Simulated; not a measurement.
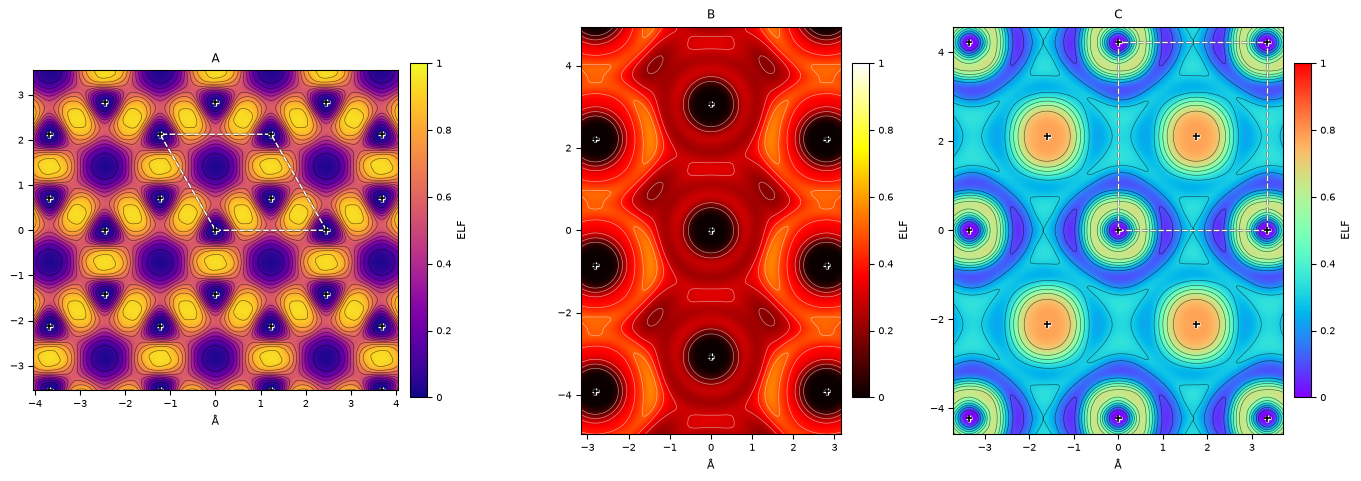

The electron localisation function of 3 systems, each on a plane through atoms (crosses mark nuclei in the plane).

All numbers below come from an electronic-structure code, DFT, PBE, PAW with the program's default frozen-core files, scalar-relativistic.

System 1: InSb, the (100) plane of the conventional cell. Space group Pmm2; changed on purpose from its base cell (atom 1 (In) moved by [0.0, 0.0, 0.08] Å, PAW files); computed pressure about 10 GPa in this cell.

System 2: TiRh, the (11̄0) plane of the conventional cell. Space group P4mm; changed on purpose from its base cell (atom 2 (Rh) moved by [0.0, 0.0, 0.08] Å, PAW files); not relaxed (largest force 0.4 eV/Å); computed without spin polarisation.

```cif
data_structure
_symmetry_space_group_name_H-M 'P 1'
_symmetry_Int_Tables_number 1
_cell_length_a 2.9880
_cell_length_b 2.9880
_cell_length_c 3.3500
_cell_angle_alpha 90.000
_cell_angle_beta 90.000
_cell_angle_gamma 90.000
_cell_volume 29.91
loop_
_atom_site_label
_atom_site_type_symbol
_atom_site_fract_x
_atom_site_fract_y
_atom_site_fract_z
_atom_site_occupancy
Ti1 Ti 0.50000 0.50000 0.50000 1
Rh1 Rh 0.00000 0.00000 0.02388 1
```

System 3: C, the (001) plane of the conventional cell. Space group R-3m; not relaxed (largest force 0.9 eV/Å); computed pressure about 4 GPa in this cell.

```
C
1.0
     2.45605    0.00000    0.00000
    -1.22803    2.12700    0.00000
     0.00000    0.00000   10.04103
C
6
Direct
  0.00000 0.00000 0.16400
  0.66667 0.33333 0.49733
  0.33333 0.66667 0.83067
  0.66667 0.33333 0.16933
  0.33333 0.66667 0.50267
  0.00000 0.00000 0.83600
```

Q: Which map belongs to which system?

A: Panel A is system 3, C: the plane holds C. C–C (1.42 Å): the ELF peaks at about 0.95 between the atoms: localised, covalent bonding. Panel B is system 1, InSb: the plane holds In and Sb. In–Sb (2.93 Å): the ELF is about 0.50 at the midpoint. Panel C is system 2, TiRh: the plane holds Ti and Rh. Ti–Rh (2.65 Å): the ELF is about 0.25 at the midpoint: no shared electron pair shows on this line.

Run times: 3 timed runs behind this (inputs of 2 atoms) took 11 to 33 s of wall time each, on one thread of Arm Neoverse V1. Launch command: `dft run input.yaml --threads 1 --pin off --max-ram 2048MiB --backend cpu --events-out ev --progress --plain --runs-dir out`. The hosts were shared with other jobs. The program was a development build.
